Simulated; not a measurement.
# TaN: what the fields show

Input

```
crystal:
  lattice:
    - [5.2398557858, 0.0, 0.0]
    - [-2.6199278929, 4.5378482226, 0.0]
    - [0.0, 0.0, 2.9041810651]
  atoms:
    - { symbol: Ta, position: [0.0, 0.0, 0.0] }
    - { symbol: Ta, position: [0.3333333333, 0.6666666667, 0.5] }
    - { symbol: Ta, position: [0.6666666667, 0.3333333333, 0.5] }
    - { symbol: "N", position: [0.5, 0.0, 0.0] }
    - { symbol: "N", position: [0.5, 0.5, 0.0] }
    - { symbol: "N", position: [0.0, 0.5, 0.0] }
basis:
  ecutwfc: 500
kpoints:
  mp_grid: { grid: [9, 9, 12] }
  band_path:
    path:
      - [[0.0, 0.0, 0.0], [0.5, 0.0, 0.0], [0.33333333, 0.33333333, 0.0], [0.0, 0.0, 0.0], [0.0, 0.0, 0.5], [0.5, 0.0, 0.5], [0.33333333, 0.33333333, 0.5], [0.0, 0.0, 0.5]]
      - [[0.5, 0.0, 0.5], [0.5, 0.0, 0.0]]
      - [[0.33333333, 0.33333333, 0.5], [0.33333333, 0.33333333, 0.0]]
    npoints: 14
hamiltonian:
  xc: r2scan
scf:
  occupations: { method: gaussian, width: 0.1 }
  n_extra_bands: 15
output:
  forces: true
  stress: true
  eigenvalues: true
  populations: true
  dos: { projected: true, de: 0.02, nscf_kmesh: { grid: [14, 14, 18] } }
  bader: true
  write_density: true
  write_potential: true
  elf: true
  volumetric_format: npy
```

Run with:

```sh
dft run input.yaml --threads 1 --pin off --max-ram 2560MiB --backend cpu --events-out ev --progress --plain --runs-dir out
```

Below, planes, directions and counts refer to the conventional cell (a = 5.24 Å, b = 5.24 Å, c = 2.90 Å, α = 90.00°, β = 90.00°, γ = 120.00°).

Space group P6/mmm.

Computed with an electronic-structure code, DFT r2SCAN, scalar-relativistic, plane waves, PAW.

Core electrons are frozen (PAW), and the valence fields are smoothed inside the atomic spheres.

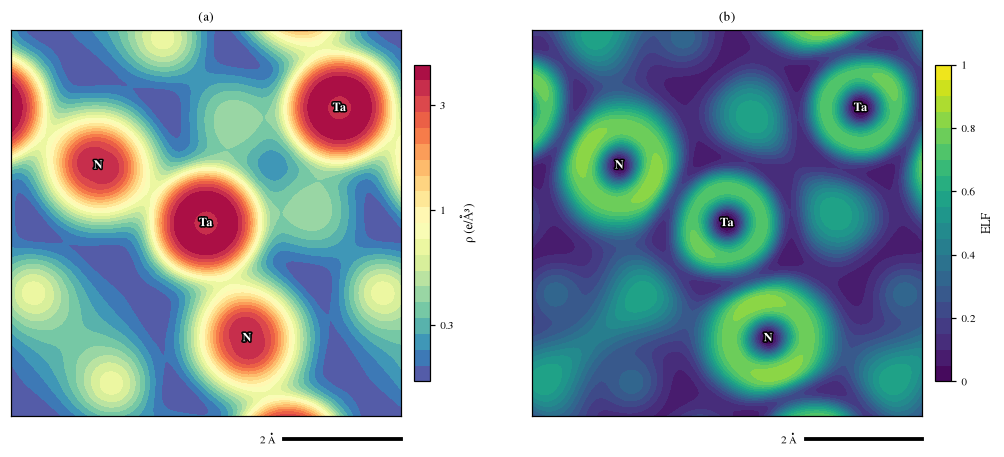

Figure 1. (a) valence electron density; (b) ELF on the (111) plane of the conventional cell.

Interpret the plot.

Answer.
- Atoms in the plane: Ta and N.
- Ta–N (2.10 Å): ρ at the midpoint is about 0.73 e/Å³; the ELF peaks at about 0.85 in the valence shell of N, 0.6 Å from its nucleus, and is about 0.25 at the midpoint (no localised pair shows between them).
- Ta–Ta (3.03 Å): the density is about 0.24 e/Å³ at the midpoint; the ELF is about 0.15 at the midpoint (no shared electron pair shows on this line).
- Between the atoms the lowest density in this plane is 0.17 e/Å³.
- The features right at Ta lie inside the PAW spheres, where the map follows smoothed inner orbitals and isn't to be read closely.

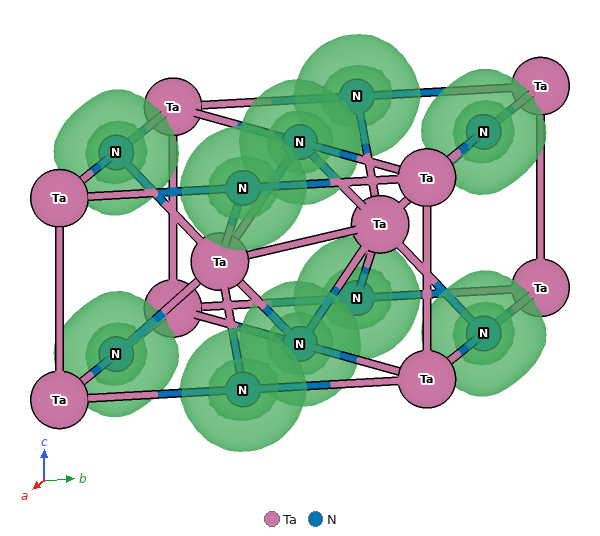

Figure 2. Isosurface of the ELF at 0.7 (green), seen slightly off an axis. Core shells and regions of very low density are left out. Sticks mark near contacts.

Identify the bonds, lone pairs and shells in this picture.

Answer. The surface consists of three regions wrapped around N (the valence shell of each), counted in one cell of 6 atoms. Regions shared between cells count once. Along the contacts the grid gives the following. Ta–Ta (2.90 Å): the ELF is about 0.40 at the midpoint.

What Bader charges does the calculation give?

Answer. Electrons move from Ta towards N. Bader charges: Ta +0.76 to +2.25 and N −1.75 e.

Metal or insulator at this level of theory?

Answer. It has no gap at the Fermi level in this calculation; for some compounds with open d or f shells that is a failure of the functional, or of the magnetic order tried, and not a property.

Run time: the r2SCAN single point behind this (6 atoms in its input) took 3 min (wall time) on one thread of Arm Neoverse V1. The host was shared with other jobs. The program was a development build.
